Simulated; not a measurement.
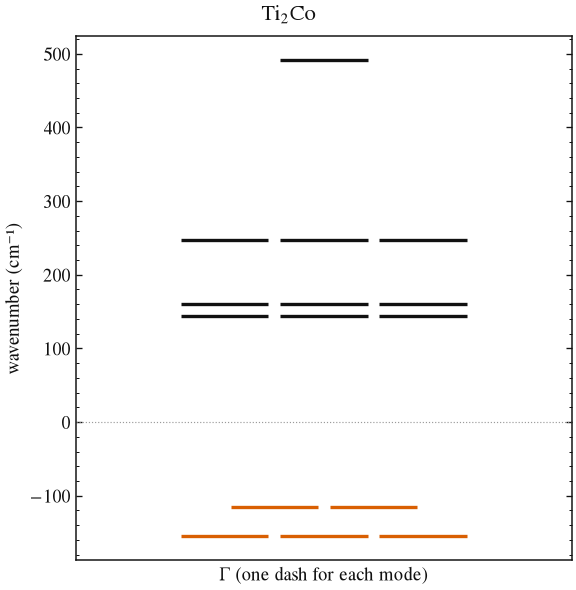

The figure shows the zone-centre optical phonon frequencies (the three acoustic modes are left out) for Ti₂Co, space group Fd-3m (No. 227). Imaginary frequencies are drawn as negative.

Starting cell:
```xyz
6
Lattice="0.0000 3.3947 3.3947 3.3947 0.0000 3.3947 3.3947 3.3947 0.0000" Properties=species:S:1:pos:R:3 pbc="T T T"
Ti    0.8487    0.8487    0.8487
Ti    0.8487    2.5460    2.5460
Ti    2.5460    2.5460    0.8487
Ti    2.5460    0.8487    2.5460
Co    3.3947    3.3947    3.3947
Co    5.0920    5.0920    5.0920
```

How it was computed, with an electronic-structure code: harmonic phonon frequencies at the zone centre with atoms at rest in the given cell, without the long-range term of polar modes, the three translations left out, imaginary frequencies are negative; plane waves with PAW datasets, Γ-centred k mesh. Level: LDA, collinear spin. The state reached is ferromagnetic.

```json
{"setting": "wave cutoff", "value": "420 eV"}
{"setting": "k mesh", "value": "10×10×10"}
{"setting": "occupations", "value": "Gaussian"}
{"setting": "smearing width", "value": "0.2 eV"}
{"setting": "pressure", "value": "5 GPa"}
{"setting": "phonon method", "value": "linear response"}
```

**What do the frequencies say about stability?**

Five modes are imaginary, the softest at 155.0i cm⁻¹, so the structure is dynamically unstable.

**Where does the highest mode lie?**

The highest mode lies at 491.2 cm⁻¹.

**List the optical modes with their degeneracies.**

155.0i (×3), 115.8i (×2), 144.4 (×3), 160.3 (×3), 246.7 (×3), 491.2 cm⁻¹.

Caveats: metal sensitive to the k mesh.

Run time: the LDA phonon run behind this took 6.3 min of wall time on 2 threads of virtual AMD Turin (Zen 5), with a peak memory of 4 GiB. Command: `dft run input.yaml --threads 2 --pin off --max-ram 6144MiB --backend cpu --events-out ev --progress --plain --runs-dir out`. The host was shared with other jobs. The program was a development build.
